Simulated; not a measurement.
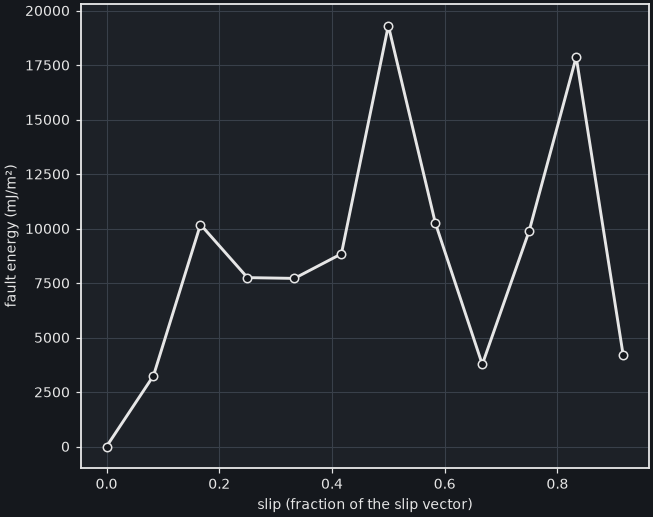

Plotted: fault energy against slip for Ga₂O₃, space group R-3c (No. 167).

The given structure:
```
CELL_PARAMETERS angstrom
-4.98460 0.00000 0.00000
-2.49230 -4.31679 0.00000
-2.49230 -1.43893 8.96133
ATOMIC_POSITIONS crystal
Ga 0.32230 0.32230 0.95405
Ga 0.82230 0.82230 0.45405
Ga 0.42770 0.42770 0.63785
Ga 0.92770 0.92770 0.13785
Ga 0.17770 0.17770 0.38785
Ga 0.67770 0.67770 0.88785
Ga 0.07230 0.07230 0.70405
Ga 0.57230 0.57230 0.20405
O 0.57137 0.87500 0.29595
O 0.07137 0.37500 0.79595
O 0.17863 0.57137 0.29595
O 0.67863 0.07137 0.79595
O 0.87500 0.17863 0.29595
O 0.37500 0.67863 0.79595
O 0.92863 0.62500 0.04595
O 0.42863 0.12500 0.54595
O 0.32137 0.92863 0.04595
O 0.82137 0.42863 0.54595
O 0.62500 0.32137 0.04595
O 0.12500 0.82137 0.54595
```

Calculation: rigid slide of a crystal across a plane by tilting cell vector c, one fault a cell, unrelaxed, by plane-wave density functional theory with PAW datasets, free energies less that of the undisturbed cell; scalar-relativistic. Level: r2SCAN, no spin polarisation.

- wave cutoff: 500 eV
- k mesh: 5×5×3
- occupations: Gaussian
- smearing width: 0.05 eV
- k shift: (0, 0, 0) (mesh steps)
- start: relaxed
- height of the cut: 0 (fraction of cell vector c)
- slip vector: (1, 1) (multiples of cell vectors a and b)

From this curve and the settings, what does the calculation give for the shear traction and gap on the k mesh at the same points?

The shear traction goes from 0 GPa at slip 0.0000 to −145 GPa at 0.9167, not monotonically, with a low of −198 GPa at 0.5833 and a high of 186 GPa at 0.7500. The gap on the k mesh stays open and runs from 3.563 eV at slip 0.0000 to 2.831 eV at 0.9167, with its least value, 2.164 eV, at 0.1667.

| slip (fraction of the slip vector) | shear traction (GPa) | gap on the k mesh (eV) |
| --- | --- | --- |
| 0.0000 | 0 | 3.563 |
| 0.0833 | 98 | 3.035 |
| 0.1667 | 27 | 2.164 |
| 0.2500 | −29 | 2.174 |
| 0.3333 | 0 | 2.821 |
| 0.4167 | 82 | 2.244 |
| 0.5000 | 75 | 2.401 |
| 0.5833 | −198 | 3.040 |
| 0.6667 | 0 | 3.233 |
| 0.7500 | 186 | 3.008 |
| 0.8333 | −97 | 2.460 |
| 0.9167 | −145 | 2.831 |

Keep in mind: atoms far too close at some points of the scan; odd k mesh can miss points on the zone edge.

Timing: 12 of the runs behind this (r2SCAN single point; inputs of 20 atoms) took 13 to 33 s of wall time each (median 32 s), on 2 threads of AMD EPYC 9R45 (Zen 5). Launch command: `dft run input.yaml --threads 2 --pin off --max-ram 5120MiB --backend cpu --events-out ev --progress --plain --runs-dir out`. The hosts were shared, so the times are rough. The program was a development build.
